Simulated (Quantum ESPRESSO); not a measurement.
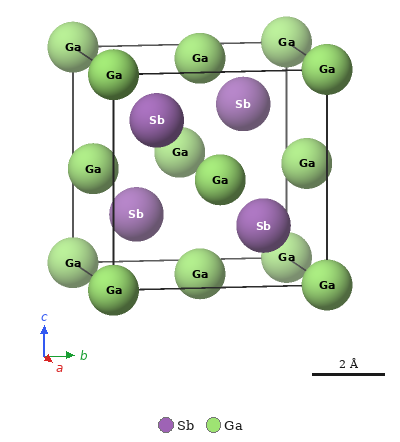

*The input geometry (spheres-only view of the cell 4 times as large as that of the calculation, set on its symmetry axes, seen slightly off an axis).*

GaSb: band-structure run (part 1 of 2)

GaSb (F-43m, 2 atoms in the cell), computed with Kohn-Sham DFT of a periodic cell, PBE, PseudoDojo 0.5 SR PBE standard, no spin polarisation (Quantum ESPRESSO 7.5).

The structure derives from an entry of the Crystallography Open Database.

## What the program printed
```
This program is part of the open-source Quantum ESPRESSO suite
     for quantum simulation of materials; please cite
         "P. Giannozzi et al., J. Phys.:Condens. Matter 21 395502 (2009);
         "P. Giannozzi et al., J. Phys.:Condens. Matter 29 465901 (2017);
         "P. Giannozzi et al., J. Chem. Phys. 152 154105 (2020);
          URL
     in publications or presentations arising from this work. More details at

     Message from routine setup:
     using ibrav=0 with symmetry is DISCOURAGED, use correct ibrav instead

     G-vector sticks info
     --------------------
     sticks:   dense  smooth     PW     G-vecs:    dense   smooth      PW
     Sum        1483    1483    433                37461    37461    5817

     Using Slab Decomposition

     bravais-lattice index     =            0
     lattice parameter (alat)  =       8.1751  a.u.
     unit-cell volume          =     386.3359 (a.u.)^3
     number of atoms/cell      =            2
     number of atomic types    =            2
     number of electrons       =        28.00
     number of Kohn-Sham states=           21
     kinetic-energy cutoff     =      80.0000  Ry
     charge density cutoff     =     320.0000  Ry
     scf convergence threshold =      4.0E-10
     mixing beta               =       0.5000
     number of iterations used =            8  plain     mixing
     Exchange-correlation= PBE
                           (   1   4   3   4   0   0   0)

     celldm(1)=   8.175105  celldm(2)=   0.000000  celldm(3)=   0.000000
     celldm(4)=   0.000000  celldm(5)=   0.000000  celldm(6)=   0.000000

     crystal axes: (cart. coord. in units of alat)
               a(1) = (   0.000000   0.707107   0.707107 )
               a(2) = (   0.707107   0.000000   0.707107 )
               a(3) = (   0.707107   0.707107   0.000000 )

     reciprocal axes: (cart. coord. in units 2 pi/alat)
               b(1) = ( -0.707107  0.707107  0.707107 )
               b(2) = (  0.707107 -0.707107  0.707107 )
               b(3) = (  0.707107  0.707107 -0.707107 )

     PseudoPot. # 1 for Sb read from file:
     Sb.upf
     Pseudo is Norm-conserving + core correction, Zval = 15.0
     Generated using ONCVPSP code by D. R. Hamann
     Using radial grid of 1434 points,  6 beta functions with:
                l(1) =   0
                l(2) =   0
                l(3) =   1
                l(4) =   1
                l(5) =   2
                l(6) =   2

     PseudoPot. # 2 for Ga read from file:
     Ga.upf
     Pseudo is Norm-conserving + core correction, Zval = 13.0
     Generated using ONCVPSP code by D. R. Hamann
     Using radial grid of 1902 points,  6 beta functions with:
                l(1) =   0
                l(2) =   0
                l(3) =   1
                l(4) =   1
                l(5) =   2
                l(6) =   2

     atomic species   valence    mass     pseudopotential
     Sb               15.00   121.76000     Sb( 1.00)
     Ga               13.00    69.72300     Ga( 1.00)

     24 Sym. Ops. (no inversion) found

   Cartesian axes

     site n.     atom                  positions (alat units)
         1        Sb     tau(   1) = (   1.0606602   1.0606602   1.0606602  )
         2        Ga     tau(   2) = (   0.0000000   0.0000000   0.0000000  )

     number of k points=    29  Fermi-Dirac smearing, width (Ry)=  0.0037
                       cart. coord. in units 2pi/alat
        k(    1) = (   0.0000000   0.0000000   0.0000000), wk =   0.0039062
        k(    2) = (   0.0883883   0.0883883  -0.0883883), wk =   0.0312500
        k(    3) = (   0.1767767   0.1767767  -0.1767767), wk =   0.0312500
        k(    4) = (   0.2651650   0.2651650  -0.2651650), wk =   0.0312500
        k(    5) = (  -0.3535534  -0.3535534   0.3535534), wk =   0.0156250
        k(    6) = (   0.1767767   0.0000000   0.0000000), wk =   0.0234375
        k(    7) = (   0.2651650   0.0883883  -0.0883883), wk =   0.0937500
        k(    8) = (   0.3535534   0.1767767  -0.1767767), wk =   0.0937500
        k(    9) = (  -0.2651650  -0.4419417   0.4419417), wk =   0.0937500
        k(   10) = (  -0.1767767  -0.3535534   0.3535534), wk =   0.0937500
        k(   11) = (  -0.0883883  -0.2651650   0.2651650), wk =   0.0937500
        k(   12) = (   0.0000000  -0.1767767   0.1767767), wk =   0.0468750
        k(   13) = (   0.3535534   0.0000000   0.0000000), wk =   0.0234375
        k(   14) = (   0.4419417   0.0883883  -0.0883883), wk =   0.0937500
        k(   15) = (  -0.1767767  -0.5303301   0.5303301), wk =   0.0937500
        k(   16) = (  -0.0883883  -0.4419417   0.4419417), wk =   0.0937500
        k(   17) = (   0.0000000  -0.3535534   0.3535534), wk =   0.0468750
        k(   18) = (   0.5303301   0.0000000  -0.0000000), wk =   0.0234375
        k(   19) = (  -0.0883883  -0.6187184   0.6187184), wk =   0.0937500
        k(   20) = (  -0.0000000  -0.5303301   0.5303301), wk =   0.0468750
        k(   21) = (  -0.7071068   0.0000000   0.0000000), wk =   0.0117188
        k(   22) = (   0.3535534   0.1767767  -0.0000000), wk =   0.0937500
        k(   23) = (  -0.2651650  -0.4419417   0.6187184), wk =   0.1875000
        k(   24) = (  -0.1767767  -0.3535534   0.5303301), wk =   0.0937500
        k(   25) = (  -0.1767767  -0.5303301   0.7071068), wk =   0.0937500
        k(   26) = (  -0.0883883  -0.4419417   0.6187184), wk =   0.1875000
        k(   27) = (   0.0000000  -0.3535534   0.5303301), wk =   0.0937500
        k(   28) = (  -0.7071068   0.1767767   0.0000000), wk =   0.0468750
        k(   29) = (  -0.7071068   0.3535534   0.0000000), wk =   0.0234375

     Dense  grid:    37461 G-vectors     FFT dimensions: (  48,  48,  48)

     Initial potential from superposition of free atoms

     starting charge      27.9968, renormalised to      28.0000
     Starting wfcs are   18 randomized atomic wfcs +    3 random wfcs

     Self-consistent Calculation

     iteration #  1     ecut=    80.00 Ry     beta= 0.50
     Davidson diagonalization with overlap
     ethr =  1.00E-02,  avg # of iterations =  5.6

     Threshold (ethr) on eigenvalues was too large:
     Diagonalizing with lowered threshold

     Davidson diagonalization with overlap
     ethr =  9.54E-05,  avg # of iterations =  3.8

     total energy              =    -334.87654023 Ry
     estimated scf accuracy    <       0.02739432 Ry

     iteration #  2     ecut=    80.00 Ry     beta= 0.50
     Davidson diagonalization with overlap
     ethr =  9.78E-05,  avg # of iterations =  1.0

     total energy              =    -334.87747414 Ry
     estimated scf accuracy    <       0.00496845 Ry

     iteration #  3     ecut=    80.00 Ry     beta= 0.50
     Davidson diagonalization with overlap
     ethr =  1.77E-05,  avg # of iterations =  1.6

     total energy              =    -334.87774527 Ry
     estimated scf accuracy    <       0.00024867 Ry

     iteration #  4     ecut=    80.00 Ry     beta= 0.50
     Davidson diagonalization with overlap
     ethr =  8.88E-07,  avg # of iterations =  6.8

     total energy              =    -334.87777946 Ry
     estimated scf accuracy    <       0.00001888 Ry

     iteration #  5     ecut=    80.00 Ry     beta= 0.50
     Davidson diagonalization with overlap
     ethr =  6.74E-08,  avg # of iterations =  2.1

     total energy              =    -334.87778235 Ry
     estimated scf accuracy    <       0.00000057 Ry

     iteration #  6     ecut=    80.00 Ry     beta= 0.50
     Davidson diagonalization with overlap
     ethr =  2.03E-09,  avg # of iterations =  2.7

     total energy              =    -334.87778255 Ry
     estimated scf accuracy    <       0.00000003 Ry

     iteration #  7     ecut=    80.00 Ry     beta= 0.50
     Davidson diagonalization with overlap
     ethr =  1.16E-10,  avg # of iterations =  4.2

     total energy              =    -334.87778256 Ry
     estimated scf accuracy    <          4.3E-09 Ry

     iteration #  8     ecut=    80.00 Ry     beta= 0.50
     Davidson diagonalization with overlap
     ethr =  1.53E-11,  avg # of iterations =  2.1

     End of self-consistent calculation

          k = 0.0000 0.0000 0.0000 (  4645 PWs)   bands (ev):

   -20.5009 -20.5009 -20.5009 -20.4828 -20.4828  -6.6974  -6.6974  -6.6974
    -6.6486  -6.6486  -3.1544   8.3229   8.3229   8.3229   8.3620  11.1194
    11.1194  11.1194  14.1722  17.0791  17.0791

          k = 0.0884 0.0884-0.0884 (  4684 PWs)   bands (ev):

   -20.5009 -20.5005 -20.5005 -20.4828 -20.4828  -6.7016  -6.6955  -6.6955
    -6.6488  -6.6488  -2.9946   6.3171   8.0712   8.0712   9.3626  11.4659
    11.4659  11.7645  15.0035  16.2308  16.2308

          k = 0.1768 0.1768-0.1768 (  4693 PWs)   bands (ev):

   -20.5006 -20.4995 -20.4995 -20.4825 -20.4825  -6.7116  -6.6912  -6.6912
    -6.6491  -6.6491  -2.5396   4.3017   7.6246   7.6246   9.1401  11.9838
    11.9838  13.5423  15.5801  16.0072  16.0072

          k = 0.2652 0.2652-0.2652 (  4678 PWs)   bands (ev):

   -20.5004 -20.4987 -20.4987 -20.4821 -20.4821  -6.7214  -6.6876  -6.6876
    -6.6489  -6.6489  -1.9090   2.6803   7.2919   7.2919   8.8435  12.1162
    12.1162  14.9697  15.8387  16.9901  16.9901

          k =-0.3536-0.3536 0.3536 (  4664 PWs)   bands (ev):

   -20.5003 -20.4983 -20.4983 -20.4819 -20.4819  -6.7253  -6.6862  -6.6862
    -6.6486  -6.6486  -1.5329   1.9669   7.1737   7.1737   8.7345  12.0910
    12.0910  14.8471  17.7146  18.3613  18.3613

          k = 0.1768 0.0000 0.0000 (  4673 PWs)   bands (ev):

   -20.5014 -20.5001 -20.5001 -20.4831 -20.4824  -6.7050  -6.6937  -6.6937
    -6.6499  -6.6482  -2.9406   6.2624   7.6471   7.6471  10.0251  10.8086
    12.0729  12.0729  15.1397  15.3000  17.2915

          k = 0.2652 0.0884-0.0884 (  4676 PWs)   bands (ev):

   -20.5014 -20.4992 -20.4991 -20.4832 -20.4820  -6.7134  -6.6901  -6.6893
    -6.6512  -6.6479  -2.5806   4.7417   7.1218   7.1743  10.1455  11.0848
    12.7766  12.9820  15.0846  16.4244  17.0436

          k = 0.3536 0.1768-0.1768 (  4677 PWs)   bands (ev):

   -20.5009 -20.4986 -20.4982 -20.4829 -20.4816  -6.7222  -6.6867  -6.6854
    -6.6514  -6.6479  -1.9894   3.1156   6.5446   6.8966   9.9515  11.6617
    12.9334  13.6355  16.2758  16.8820  17.7044

          k =-0.2652-0.4419 0.4419 (  4653 PWs)   bands (ev):

   -20.5003 -20.4983 -20.4978 -20.4824 -20.4816  -6.7272  -6.6848  -6.6839
    -6.6503  -6.6483  -1.4580   2.0776   6.1484   6.8857   9.7749  11.8719
    12.7021  14.9696  16.4229  18.0707  18.3906

          k =-0.1768-0.3536 0.3536 (  4662 PWs)   bands (ev):

   -20.5001 -20.4984 -20.4981 -20.4821 -20.4820  -6.7256  -6.6852  -6.6849
    -6.6495  -6.6492  -1.5953   2.3222   6.0294   7.1370   9.7854  12.0776
    12.4459  15.1161  16.3735  16.5892  18.0908

          k =-0.0884-0.2652 0.2652 (  4679 PWs)   bands (ev):

   -20.5005 -20.4991 -20.4988 -20.4827 -20.4820  -6.7181  -6.6890  -6.6871
    -6.6503  -6.6487  -2.2063   3.6262   6.2505   7.5817   9.9537  12.0997
    12.2349  13.6532  15.3983  16.3648  17.7643

          k = 0.0000-0.1768 0.1768 (  4683 PWs)   bands (ev):

   -20.5009 -20.5001 -20.4996 -20.4829 -20.4824  -6.7084  -6.6934  -6.6912
    -6.6499  -6.6486  -2.7347   5.2090   6.9498   8.0253   9.9533  11.5667
    11.6538  12.8873  15.3620  15.9799  16.2346

          k = 0.3536 0.0000 0.0000 (  4664 PWs)   bands (ev):

   -20.5024 -20.4980 -20.4980 -20.4837 -20.4813  -6.7218  -6.6846  -6.6846
    -6.6541  -6.6471  -2.3208   4.2677   6.6644   6.6644   9.5937  11.0548
    13.8596  13.8596  14.8451  17.4738  17.9306

          k = 0.4419 0.0884-0.0884 (  4669 PWs)   bands (ev):

   -20.5025 -20.4972 -20.4970 -20.4837 -20.4809  -6.7294  -6.6809  -6.6802
    -6.6556  -6.6468  -1.8073   3.1498   5.9837   6.3575   9.8013  11.0449
    13.7665  14.4048  16.7626  18.2570  18.4926

          k =-0.1768-0.5303 0.5303 (  4671 PWs)   bands (ev):

   -20.5015 -20.4972 -20.4966 -20.4833 -20.4809  -6.7330  -6.6802  -6.6784
    -6.6545  -6.6476  -1.2334   2.1693   5.2434   6.3396   9.9339  12.2795
    13.5322  14.1892  17.4485  18.5737  18.8451
```

The PBE band structure behind this (2 atoms in its input) took 87 s of wall time on one thread of Intel Xeon Platinum 8488C (Sapphire Rapids). The host was shared, so the time is rough.
